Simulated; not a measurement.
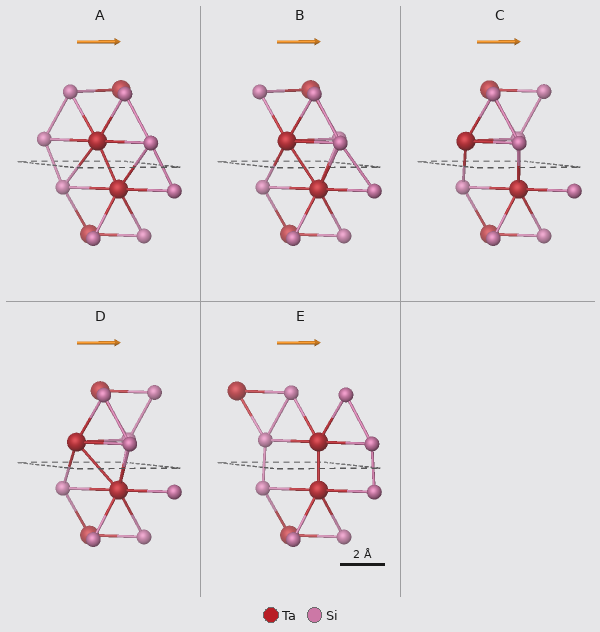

A scan of crystalline TaSi2 (P6_222): the crystal above a cut along the (0 0 1) plane of the conventional cell (between a plane of Si/Ta below and one of Si/Ta above, 2.20 Å apart) is slid rigidly by fractions of an in-plane lattice vector 4.81 Å long (a generalised stacking fault). One cut stands in each cell, which starts 13.2 Å high; nothing is relaxed, and the dashed outline marks the cut, the arrow on top the direction of slip. Style: ball-and-stick. Shown: the layers on both sides of the cut, from the side, nearly along the cut plane.

The calculation used an electronic-structure code, DFT PBE, scalar-relativistic, plane waves, PAW. Set-up: plane-wave cutoff 420 eV; k-point mesh 9 × 9 × 3; occupations gaussian; smearing width 0.15 eV; no spin polarisation. Energies (free energies at the smearing named) are counted from the relaxed crystal.

**Rank the frames from lowest to highest energy.**

Lowest first: C (the slip 0.00, 0 mJ/m²), D (the slip 0.10, 415 mJ/m²), B (the slip 0.20, 1596 mJ/m²), A (the slip 0.30, 2830 mJ/m²), E (the slip 0.50, 4582 mJ/m²). Over the whole scan: the curve starts and ends at zero, since a full lattice vector restores the crystal. Its highest computed point is 4582 mJ/m² at slip 0.50, which the unstable stacking-fault energy of this rigid path equals or slightly exceeds. No local minimum shows among the points, so there is no metastable fault on this line. The path is symmetric about half-way. Relaxation across the fault would lower the values.

Run times: 6 of the runs behind this (PBE single point; inputs of 18 atoms) took 19 to 55 s of wall time each (median 53 s), on 2 threads of AMD EPYC 7R32 (Zen 2). Launch command: `dft run input.yaml --threads 2 --pin off --max-ram 5120MiB --backend cpu --events-out ev --progress --plain --runs-dir out`. The hosts were shared with other jobs. The program was a development build.
